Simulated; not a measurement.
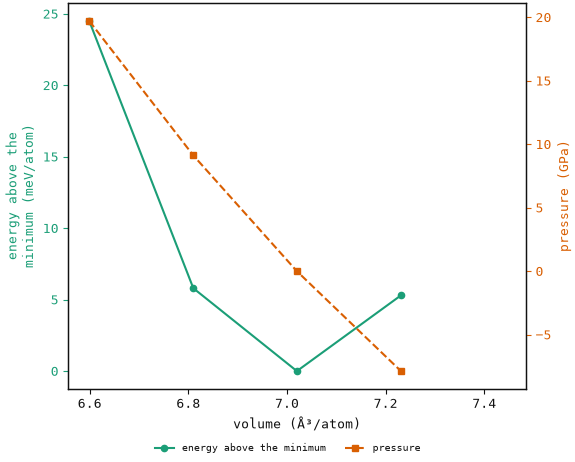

Plotted: energy above the minimum and pressure against volume for FeB₄, space group Pnnm (No. 58).

Cell as given: a = 4.464 Å, b = 5.259 Å, c = 2.990 Å, α = 90.00°, β = 90.00°, γ = 90.00°; 10 atoms.

Computed with an electronic-structure code: third-order Birch-Murnaghan fit to density functional energies at scaled volumes of the given relaxed cell, shape and atoms relaxed at each volume (as far as symmetry leaves them free); energies count from the fitted minimum; plane waves with PAW datasets, Γ-centred k mesh. Level: PBEsol, no spin polarisation.

wave cutoff 420 eV; k mesh 8×8×12; occupations Gaussian; smearing width 0.1 eV.

The point at volume 7.442 Å³/atom is left out of the plot. What does the calculation give there?

```tsv
volume (Å³/atom)	energy above the minimum (meV/atom)	pressure (GPa)
7.442	20.3	-14.64
```

Note: no spin polarisation, a magnetic state may lie lower.

Wall time of the runs with 10 atoms in the input, where recorded: PBEsol fixed-volume relaxation (4 runs), 65 to 72 s each; PBEsol cell relaxation, 72 s. They ran on 2 threads of Arm Neoverse V2. This isn't a like-for-like benchmark. The hosts were shared, so the times are rough. The program was a development build.
